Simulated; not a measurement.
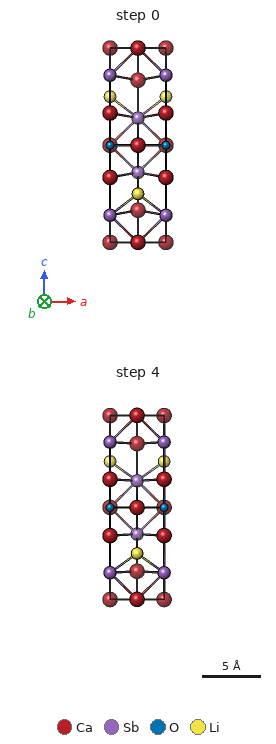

The structure of crystalline LiCa4Sb2O (set up in I-4m2) (coarse preliminary run) before (top) and after (bottom) a relaxation, at one scale.

A ball-and-stick model of the conventional cell (2 times the calculation's cell), seen along the b axis. Lengths and directions refer to the drawn axes.

Case: 1 Li put on empty site 1 of 1 host cells, relaxed.

Method: DFT PBE+D3(BJ), scalar-relativistic, plane waves, PAW. Set-up: plane-wave cutoff 420 eV; k-point mesh 6 × 6 × 6; occupations gaussian; smearing width 0.1 eV; no spin polarisation; cell and atoms relaxed; force threshold 0.0325 eV/Å; at most 70 steps.

**Describe what moved and what it gained.**

The largest moves relative to the cell, 0.20 Å, are those of Ca atoms. By element the largest moves are Ca 0.20 Å, Sb 0.08 Å. O and Li stay in place. The volume changes by −11.5 %, with a = b 4.875 → 4.715 Å (−3.3 %), c 16.952 → 16.042 Å (−5.4 %). Among the contacts that change: Ca–O 2.808 → 2.456 Å, Ca–Ca 3.718 → 3.399 Å, Li–Sb 3.070 → 2.898 Å, Ca–Sb 3.475 → 3.336 Å. Bond angles that change, for instance: Sb–Ca–Sb 165.6° → 175.5°, Sb–Ca–Sb 97.2° → 92.2°, Sb–Ca–O 82.8° → 87.8°. The space group stays I-4m2 (No. 119). The energy falls by 0.612 eV per cell of the calculation in 3 accepted moves (4 points after the start). The largest force component goes from 0.77 to 0.027 eV/Å. The pressure goes from −4.86 to −0.05 GPa. The SCF was repeated once at an unchanged geometry on a basis and grid sized afresh for the cell, which shifted the energy by 6.5 meV per cell of the calculation at most. The run took 76 s on 2 threads of Arm Neoverse V1, on a shared host, peak memory 0.58 GiB.
